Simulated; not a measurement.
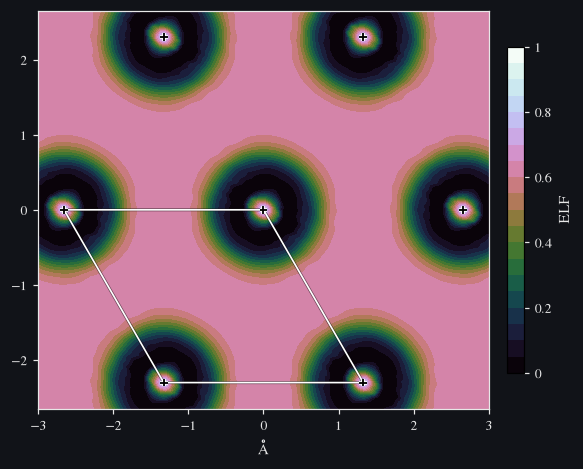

The electron localisation function on a plane through atoms (crosses mark nuclei in the plane).

Theory: DFT PBE+D3(BJ), scalar-relativistic, plane waves, PAW.

Candidates:
A. Al, a = 2.66 Å, b = 2.66 Å, c = 8.84 Å, α = 90.00°, β = 90.00°, γ = 120.00°. Space group P6₃/mmc; a point of a scan over the structure, not its minimum; a cell that goes back to a database of computed crystals (as listed there, or changed since), not necessarily the ambient phase; computed pressure about 19 GPa in this cell; PAW files of the earlier set (soft_1).
B. SnO (slab), a = 3.82 Å, b = 3.82 Å, c = 22.23 Å, α = 90.00°, β = 90.00°, γ = 90.00°. A point of a scan over the structure, not its minimum; PAW files of the earlier set (soft_1).

Q: Which system is this?

A: Candidate A: Al on the (001) plane of the conventional cell, which holds Al. Al–Al (2.66 Å): the ELF peaks at about 0.65 between the atoms.

Timing: of two timed runs behind this (PBE+D3(BJ) single point; inputs of 4 to 8 atoms), the shorter took 2.5 s of wall time and the longer 21 s, on 2 threads of Arm Neoverse V1. The hosts were shared, and the program was a development build.
